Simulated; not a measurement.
The calculation's input:

```
crystal:
  lattice:
    - [-4.0200394108, -6.962912508, 0.0]
    - [-8.0400788216, 0.0, 0.0]
    - [-4.0200394108, -2.320970836, -10.52754885]
  atoms:
    - { symbol: Si, position: [0.875, 0.66031629, 0.375] }
    - { symbol: Si, position: [0.625, 0.41031629, 0.125] }
    - { symbol: Si, position: [0.375, 0.16031629, 0.875] }
    - { symbol: Si, position: [0.125, 0.91031629, 0.625] }
    - { symbol: Si, position: [0.66031629, 0.08968371, 0.375] }
    - { symbol: Si, position: [0.41031629, 0.83968371, 0.125] }
    - { symbol: Si, position: [0.16031629, 0.58968371, 0.875] }
    - { symbol: Si, position: [0.91031629, 0.33968371, 0.625] }
    - { symbol: Si, position: [0.08968371, 0.875, 0.375] }
    - { symbol: Si, position: [0.83968371, 0.625, 0.125] }
    - { symbol: Si, position: [0.58968371, 0.375, 0.875] }
    - { symbol: Si, position: [0.33968371, 0.125, 0.625] }
    - { symbol: O, position: [0.875, 0.0656482411, 0.375] }
    - { symbol: O, position: [0.625, 0.8156482411, 0.125] }
    - { symbol: O, position: [0.375, 0.5656482411, 0.875] }
    - { symbol: O, position: [0.125, 0.3156482411, 0.625] }
    - { symbol: O, position: [0.0656482411, 0.6843517589, 0.375] }
    - { symbol: O, position: [0.8156482411, 0.4343517589, 0.125] }
    - { symbol: O, position: [0.5656482411, 0.1843517589, 0.875] }
    - { symbol: O, position: [0.3156482411, 0.9343517589, 0.625] }
    - { symbol: O, position: [0.6843517589, 0.875, 0.375] }
    - { symbol: O, position: [0.4343517589, 0.625, 0.125] }
    - { symbol: O, position: [0.1843517589, 0.375, 0.875] }
    - { symbol: O, position: [0.9343517589, 0.125, 0.625] }
    - { symbol: O, position: [0.1659817876, 0.8340182124, 0.5] }
    - { symbol: O, position: [0.9159817876, 0.5840182124, 0.25] }
    - { symbol: O, position: [0.6659817876, 0.3340182124, 0.0] }
    - { symbol: O, position: [0.4159817876, 0.0840182124, 0.75] }
    - { symbol: O, position: [0.8340182124, 0.5, 0.5] }
    - { symbol: O, position: [0.5840182124, 0.25, 0.25] }
    - { symbol: O, position: [0.3340182124, 1.0, 1.0] }
    - { symbol: O, position: [0.0840182124, 0.75, 0.75] }
    - { symbol: O, position: [0.5, 0.1659817876, 0.5] }
    - { symbol: O, position: [0.25, 0.9159817876, 0.25] }
    - { symbol: O, position: [0.0, 0.6659817876, 1.0] }
    - { symbol: O, position: [0.75, 0.4159817876, 0.75] }
basis:
  ecutwfc: 420
  xc_grid: 2
kpoints:
  mp_grid: { grid: [2, 2, 2], shift: [0.0, 0.0, 0.0] }
hamiltonian:
  xc: pbe
scf:
  occupations: { method: gaussian, width: 0.01 }
output:
  forces: true
  stress: true
  eigenvalues: true
  write_density: true
  write_potential: true
  elf: true
  volumetric_format: npy
```

Launched as:

```sh
dft run input.yaml --threads 4 --pin off --max-ram 10240MiB --backend cpu --events-out ev --progress --plain --runs-dir out
```

Space group R32; a cell that goes back to a database of computed crystals (as listed there, or changed since), not necessarily the ambient phase.

Level of theory: DFT PBE, scalar-relativistic, plane waves, PAW.

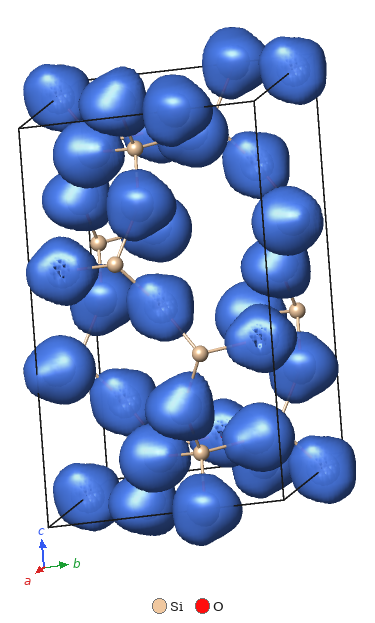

SiO$_{2}$. Isosurface of the electron localisation function at 0.75 (blue), seen slightly off an axis. Only the valence region is drawn (cores and ρ < 0.01 e/Å³ removed). Sticks mark near contacts.

> What do the ELF domains correspond to?

The surface consists of 24 regions on O in which the atom's valence shell and bonds are merged, counted in one cell of 36 atoms. Regions shared between cells count once.

Values along some short contacts:
Si–O (1.62 Å): the ELF peaks at about 0.85 between the atoms (a polar covalent bond).

> Does the calculation give a band gap?

It is gapped, with a Kohn–Sham gap of 5.6 eV at the computed k-points, an upper bound to the gap of this method.

Cost: a run of the PBE single point behind this (36 atoms in its input) took 8.1 s of wall time on 4 threads of Arm Neoverse V1, with a peak memory of 1.6 GiB. The host was shared, and the program was a development build.
